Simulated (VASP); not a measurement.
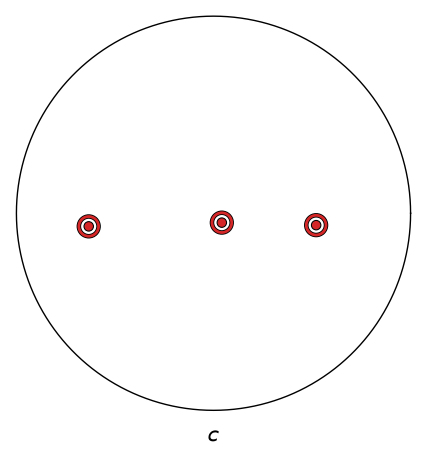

Stereographic projection: filled dots lie in the upper hemisphere, open rings in the lower. The b axis points at the viewer. The poles are all faces of one general form. Computed from the symmetry operations of a computed or model structure of composition In3GaN4.

### Name the crystal class.

3m (C3v), order 6, trigonal system: one threefold axis, three mirror planes.

### Can such a crystal be piezoelectric, pyroelectric or chiral?

It is not centrosymmetric; polar, so pyroelectricity and piezoelectricity are allowed; it is not chiral.

Run time: the PBE single point behind this (8 atoms in its input) took 3.1 min of wall time on one MPI rank of Intel Xeon Platinum 8375C (Ice Lake). The host was shared with other jobs, which can slow a run.
